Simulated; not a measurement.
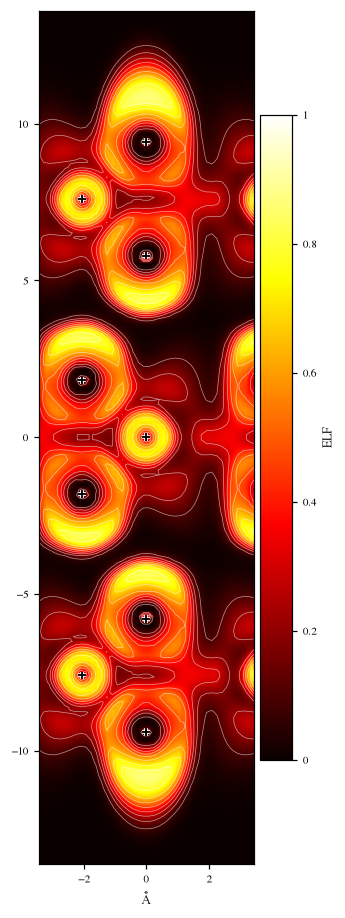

The ELF on a plane through atoms (crosses mark nuclei in the plane).

These are results of an electronic-structure code, DFT PBE, scalar-relativistic, plane waves, PAW, not measurements.

Candidates:
A. Te2Mo (slab), a = 3.56 Å, b = 3.56 Å, c = 33.82 Å, α = 90.00°, β = 90.00°, γ = 120.00°. Computed without spin polarisation.
B. Ta2Si, a = 6.19 Å, b = 6.19 Å, c = 5.08 Å, α = 90.00°, β = 90.00°, γ = 90.00°. Space group I4/mcm; a structure from a database of computed crystals, not necessarily the ambient phase.
C. AlGaN2 (slab), a = 3.17 Å, b = 3.17 Å, c = 28.45 Å, α = 90.00°, β = 90.00°, γ = 120.00°. 

> Which candidate gave the map?

Candidate A: Te2Mo on the (110) plane of the calculation cell, a cut from vacuum to vacuum, which holds Te and Mo. Te–Mo (2.74 Å): the ELF peaks at about 0.65 in the valence shell of Te, 1.2 Å from its nucleus, and is about 0.55 at the midpoint.

Time and hardware: 3 timed runs behind this (inputs of 6 to 12 atoms) took 44 s to 2.6 min of wall time each, on 1 to 2 threads of Arm Neoverse V1 or Intel Xeon Platinum 8488C (Sapphire Rapids). The hosts were shared, and the program was a development build.
